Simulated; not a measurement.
```cif
data_structure
_symmetry_space_group_name_H-M 'P 1'
_symmetry_Int_Tables_number 1
_cell_length_a 3.9040
_cell_length_b 3.9040
_cell_length_c 3.9040
_cell_angle_alpha 90.000
_cell_angle_beta 90.000
_cell_angle_gamma 90.000
_cell_volume 59.50
loop_
_atom_site_label
_atom_site_type_symbol
_atom_site_fract_x
_atom_site_fract_y
_atom_site_fract_z
_atom_site_occupancy
Mn1 Mn 0.00000 0.50000 0.00000 1
Mn2 Mn 0.50000 0.00000 0.00000 1
Mn3 Mn 0.00000 0.00000 0.50000 1
Sb1 Sb 0.50000 0.50000 0.50000 1
N1 N 0.00000 0.00000 0.00000 1
```

Space group Pm-3m; a structure from a database of computed crystals, not necessarily the ambient phase; spin-polarised.

All numbers below come from DFT PBE, scalar-relativistic, plane waves, PAW.

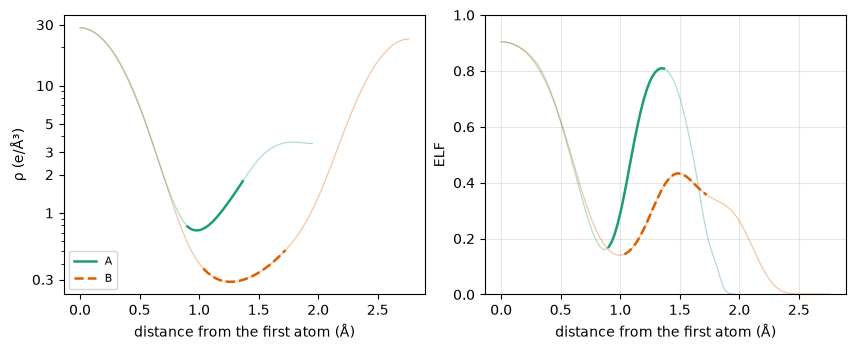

Mn$_{3}$SbN. Valence charge density (pseudo) and electron localisation function along straight lines between neighbouring atoms. Thin, pale parts lie inside the atomic spheres.

The density is the valence pseudo-density of a PAW calculation; it isn't the true density close to the nuclei.

Which curve belongs to which contact (Mn–N and Mn–Sb)? The first atom named is at distance zero.

Answer. Curve A: Mn–N (1.95 Å): ρ is about 0.73 e/Å³ halfway; the ELF peaks at about 0.80 in the valence shell of N, 0.6 Å from its nucleus, and is about 0.25 at the midpoint; no localised pair shows between them. Curve B: Mn–Sb (2.76 Å): ρ at the midpoint is about 0.3 e/Å³; the ELF is about 0.40 at the midpoint.

The run behind this (5 atoms in its input, 2 SCF iterations) took 90 s of wall time on one thread of Arm Neoverse V2. The command was `dft run input.yaml --threads 1 --pin off --max-ram 2560MiB --backend cpu --events-out ev --progress --plain --runs-dir out`. The host was shared, and the program was a development build.
